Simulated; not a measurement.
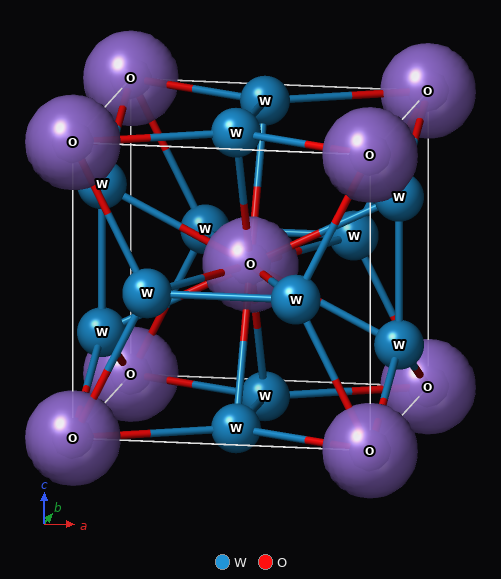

*W3O. Isosurface of the ELF at 0.7 (purple), seen slightly off an axis. Core shells and regions of very low density are left out. Sticks mark near contacts.*

Space group Pm-3n; a cell that goes back to a database of computed crystals (as listed there, or changed since), not necessarily the ambient phase.

All numbers below come from an electronic-structure code, DFT PBEsol, scalar-relativistic, plane waves, PAW.

In a PAW calculation such maps are meaningful between the atoms, not at the nuclei.

```cif
data_structure
_symmetry_space_group_name_H-M 'P 1'
_symmetry_Int_Tables_number 1
_cell_length_a 4.8313
_cell_length_b 4.8313
_cell_length_c 4.8313
_cell_angle_alpha 90.000
_cell_angle_beta 90.000
_cell_angle_gamma 90.000
_cell_volume 112.77
loop_
_atom_site_label
_atom_site_type_symbol
_atom_site_fract_x
_atom_site_fract_y
_atom_site_fract_z
_atom_site_occupancy
W1 W 0.50000 0.75000 0.00000 1
W2 W 0.00000 0.50000 0.75000 1
W3 W 0.25000 0.00000 0.50000 1
W4 W 0.50000 0.25000 0.00000 1
W5 W 0.00000 0.50000 0.25000 1
W6 W 0.75000 0.00000 0.50000 1
O1 O 0.50000 0.50000 0.50000 1
O2 O 0.00000 0.00000 0.00000 1
```

Q: Identify the bonds, lone pairs and shells in this picture.

A: The surface consists of two regions wrapped around O (the valence shell of each), counted in one cell of 8 atoms. Regions shared between cells count once.

Values along some short contacts:
W–W (2.42 Å): the ELF is about 0.40 at the midpoint. W–O (2.70 Å): the ELF is about 0.10 at the midpoint: no localised pair shows between them.

Timing: a run of the PBEsol single point behind this (8 atoms in its input) took 26 s of wall time on 2 threads of Intel Xeon at 2.5 GHz (Skylake/Cascade Lake), with a peak memory of 0.52 GiB. Launch command: `dft run input.yaml --threads 2 --pin off --max-ram 5120MiB --backend cpu --events-out ev --progress --plain --runs-dir out`. The host was shared with other jobs. The program was a development build.
